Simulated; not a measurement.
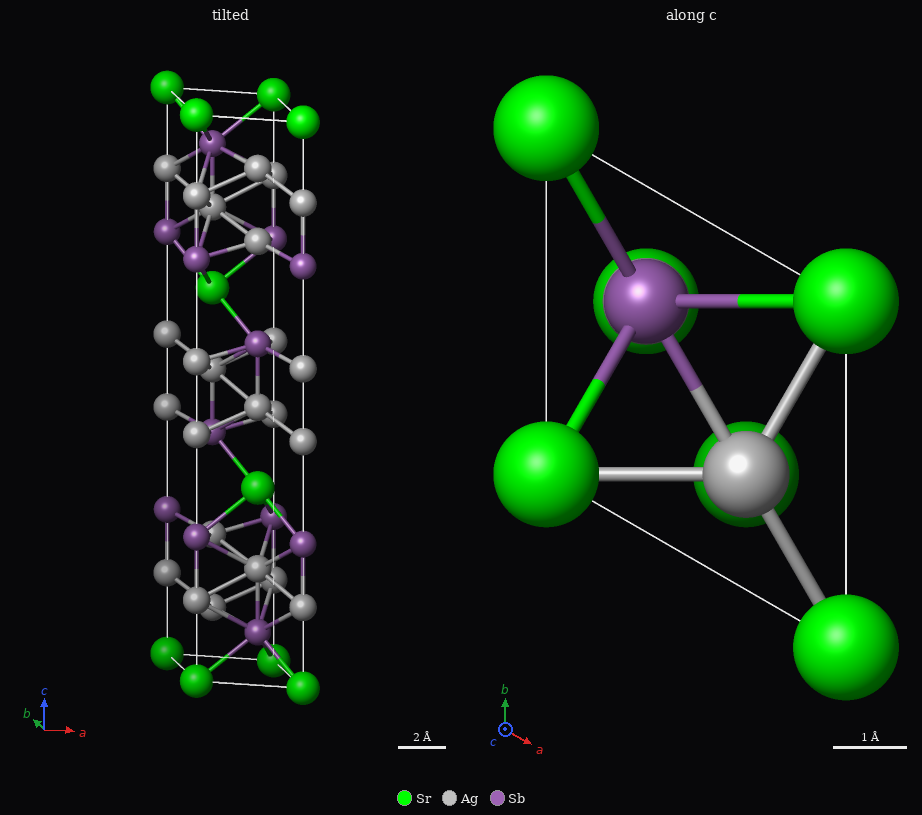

A ball-and-stick rendering, viewed slightly off an axis and along the c axis. The lines enclose the conventional unit cell; boundary atoms appear with their images. Cell: a = 4.75 Å, b = 4.75 Å, c = 25.32 Å, α = 90.00°, β = 90.00°, γ = 120.00°.

Its origin is a measured structure from the Crystallography Open Database. Earlier steps of the study, as a rule a relaxation of our own, may have changed the cell and positions, so they can lie some per cent off the listed ones. It was the input of a calculation with the program.

Q: Characterise what is shown.

A: Formula: SrAg₄Sb₂. It takes space group R-3m (No. 166) on a rhombohedral (trigonal R) lattice. It has 21 atoms to the cell (3 Sr, 12 Ag, 6 Sb). Coordination numbers (contacts within bonding distance): Sr 6, Ag 6 to 10 (mean 8.0) and Sb 10.

The calculation used DFT r2SCAN, scalar-relativistic, plane waves, PAW, with plane waves up to 500 eV, k-points about 0.13 Å⁻¹ apart, Gaussian smearing of 0.1 eV, no spin polarisation.

Q: What does the calculation say: metal or gapped?

A: No gap: in this calculation bands cross the Fermi level.

Q: What does a Bader analysis give?

A: Sr +1.42 e; Ag -0.11 to +0.04 e; Sb -0.64 e.

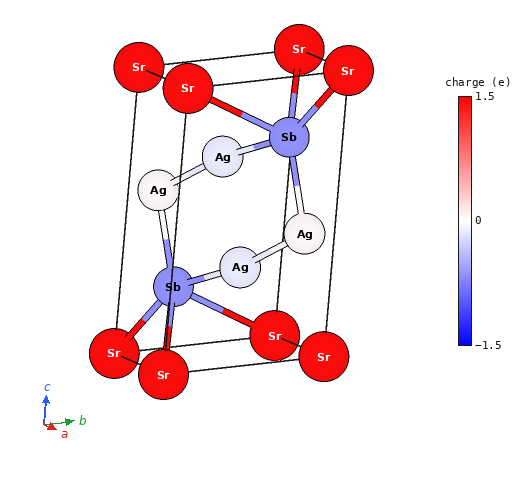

The atoms coloured by those charges. The run's cell of 7 atoms is drawn in a reduced setting, so axes and origin can differ from the first picture.

Q: Is the structure relaxed at this level of theory?

A: Yes. All forces vanish to within 0.01 eV/Å. The pressure is 0.0 GPa, close to zero.

The r2SCAN single point behind this (7 atoms in its input) took 5 min (wall time) on 2 threads of virtual AMD Turin (Zen 5), with a peak memory of 4.8 GiB. Command: `dft run input.yaml --threads 2 --pin off --max-ram 5120MiB --backend cpu --events-out ev --progress --plain --runs-dir out`. The host was shared, so the time is rough. The program was a development build.
